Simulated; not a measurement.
System: C.

Input file:

```
crystal:
  lattice:
    - [0.0, -1.7834, -1.7834]
    - [-1.7834, 0.0, -1.7834]
    - [1.7834, 1.7834, -3.5668]
  atoms:
    - { symbol: C, position: [0.7293975728, 0.7293975728, 0.7500000379] }
    - { symbol: C, position: [0.2706024272, 0.2706024272, 0.2499999621] }
    - { symbol: C, position: [0.3543975728, 0.3543975728, 0.8750000379] }
    - { symbol: C, position: [0.8956024272, 0.8956024272, 0.3749999621] }
basis:
  ecutwfc: 500
kpoints:
  mp_grid: { grid: [12, 12, 10] }
hamiltonian:
  xc: r2scan
scf:
  occupations: { method: gaussian, width: 0.05 }
output:
  forces: true
  stress: true
  eigenvalues: true
  write_density: true
  write_potential: true
  elf: true
  volumetric_format: npy
```

Command:

```sh
dft run input.yaml --threads 2 --pin off --max-ram 5120MiB --backend cpu --events-out ev --progress --plain --runs-dir out
```

Below, planes, directions and counts refer to the conventional cell (a = 4.37 Å, b = 2.52 Å, c = 4.37 Å, α = 90.00°, β = 109.47°, γ = 90.00°).

Space group C2/m; not relaxed (largest force 1.3 eV/Å); computed pressure about −3 GPa in this cell.

Method: DFT r2SCAN, scalar-relativistic, plane waves, PAW.

What can the converged valence pseudo-density and electron localisation function tell about the bonding?

C–C (1.54 Å): ρ is about 1.7 e/Å³ halfway; the ELF peaks at about 0.95 between the atoms; a covalent bond.

Does the calculation give a band gap?

It is gapped, with a Kohn–Sham gap of 4.1 eV on the k-point mesh, an upper bound to the gap of this method.

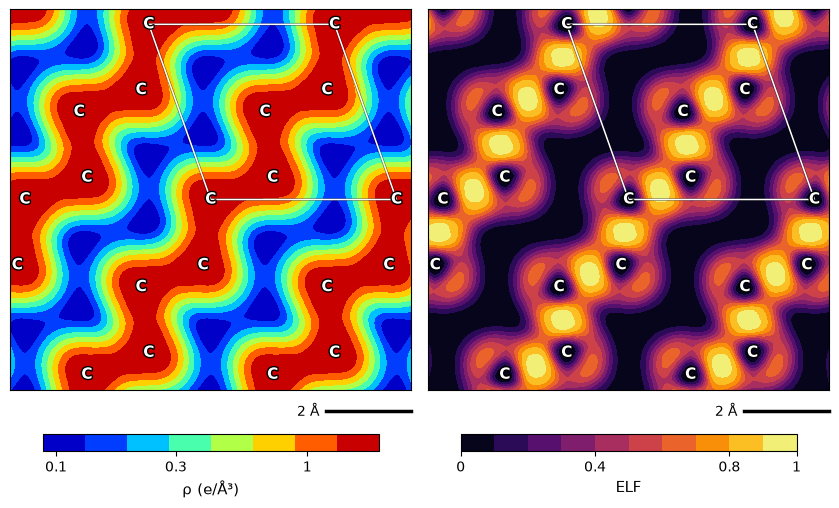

Computed valence pseudo-density and electron localisation function on the (010) plane of the conventional cell, in this order. 

Core electrons are frozen (PAW), and the valence fields are smoothed inside the atomic spheres.

Time and hardware: the r2SCAN single point behind this (4 atoms in its input) took 9.7 s of wall time on 2 threads of Arm Neoverse V1, with a peak memory of 0.44 GiB. The host was shared, and the program was a development build.
